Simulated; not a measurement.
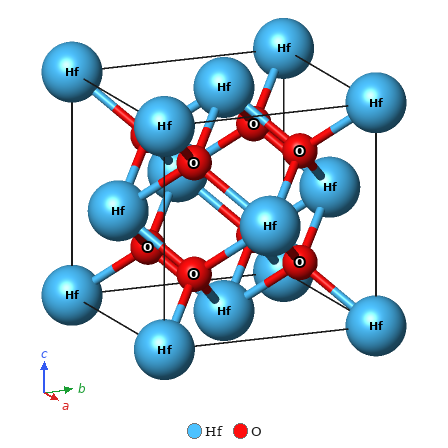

System: HfO₂, space group Fm-3m (No. 225). The picture shows the conventional cell.

Structure:
```yaml
crystal:
  lattice:
    - [0.00000, 2.55750, 2.55750]
    - [2.55750, 0.00000, 2.55750]
    - [2.55750, 2.55750, 0.00000]
  atoms:
    - { symbol: Hf, position: [0.00000, 0.00000, 0.00000] }
    - { symbol: O, position: [0.25000, 0.25000, 0.25000] }
    - { symbol: O, position: [0.75000, 0.75000, 0.75000] }
```

Calculation: periodic Kohn-Sham DFT of a crystal at fixed atoms, scaled to the stated factor times the given cell; pressure positive in compression, energy less spherical unpolarised free atoms. Level: PBE.

- method: all-electron LAPW
- relativity: scalar
- k mesh: 9×9×9
- occupations: Fermi–Dirac
- smearing width: 0.01 eV
- basis error target: 1 (meV/atom)
- nucleus: Gaussian

V(given) is 11.15 Å³/atom.

Predict the energy less free atoms and pressure against V/V(given). The V/V(given) takes the values 0.96, 0.99, 1.02, 1.06.

The energy less free atoms is −9.1426 eV/atom at V/V(given) 0.96 and −9.1130 eV/atom at 1.06; the lowest computed point is at V/V(given) 0.99 (−9.1508 eV/atom). The pressure falls from 8.0 GPa at V/V(given) 0.96 to −14.6 GPa at 1.06, and changes sign near 0.99.

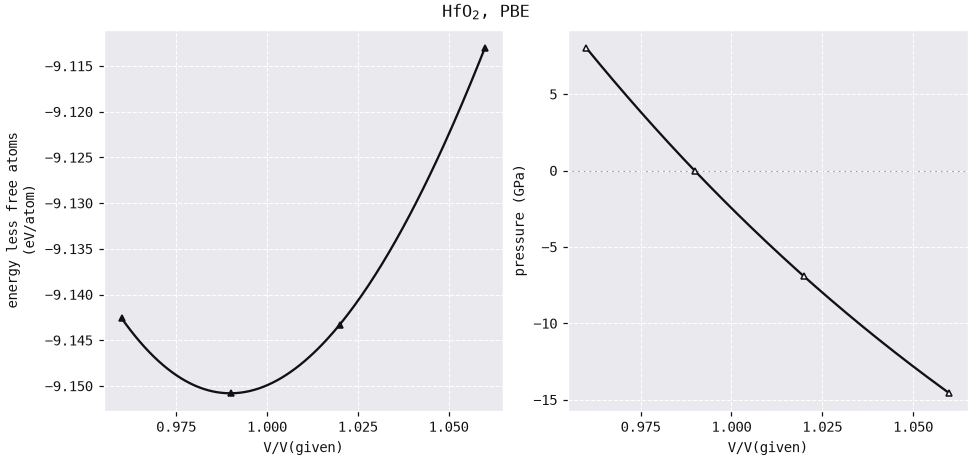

Limits of the calculation: no spin-orbit coupling on heavy atoms.

Run times: 4 timed runs behind this (inputs of 3 atoms) took 15 to 17 s of wall time each, on one thread of Intel Xeon Platinum 8488C (Sapphire Rapids). Launch command: `dft run input.yaml --threads 1 --pin off --max-ram 4096MiB --backend cpu --events-out ev --progress --plain --runs-dir out`. The hosts were shared with other jobs. The program was a development build.
